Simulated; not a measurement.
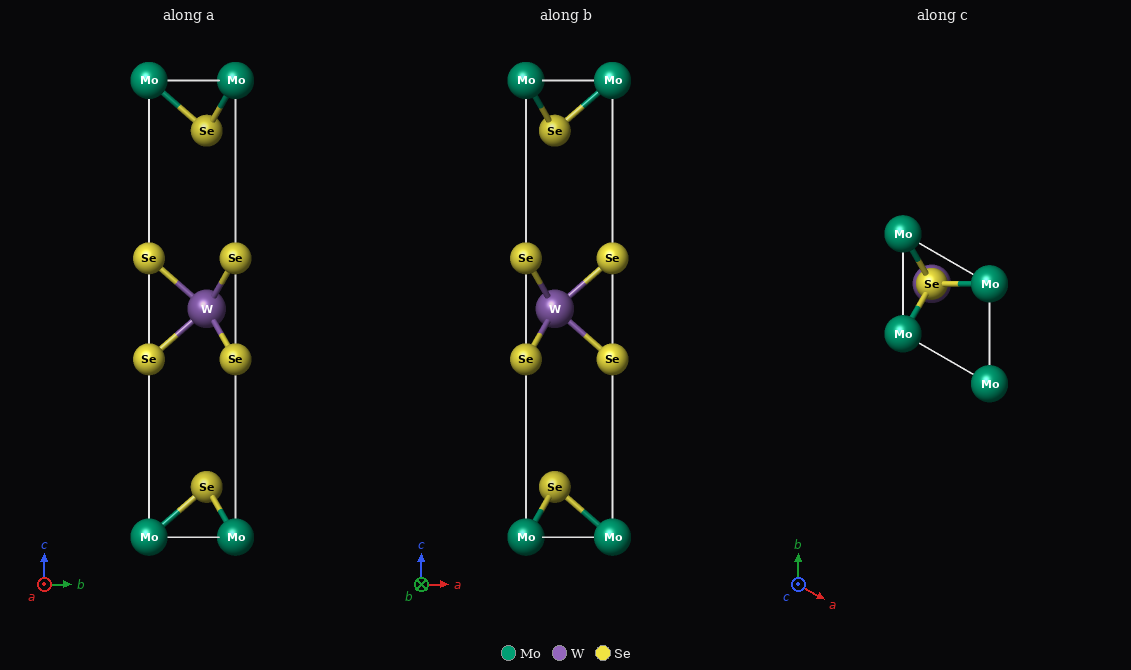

The structure above is drawn in ball-and-stick style and viewed along the a axis, along the b axis and along the c axis. The wireframe shows the conventional unit cell.

The composition is MoWSe4.

Q: What is the coordination of W?

A: Six Se in a trigonal prismatic arrangement. Some metal-metal contacts may not be counted.

Q: What is the topology of the bonding, in broad terms?

A: The contacts within bonding distance build MoSe2 and WSe2 layers parallel to (001).

Provenance: a structure listed in the Materials Project. Earlier steps of the study may have refined or changed the cell and positions. It was set up as input for a calculation with the program.

The PBE phonon run behind this was stopped at its time limit after 24 min of wall time on one thread of Arm Neoverse V2, with a peak memory of 2.3 GiB. The host was shared, so the time is rough. The program was a development build.
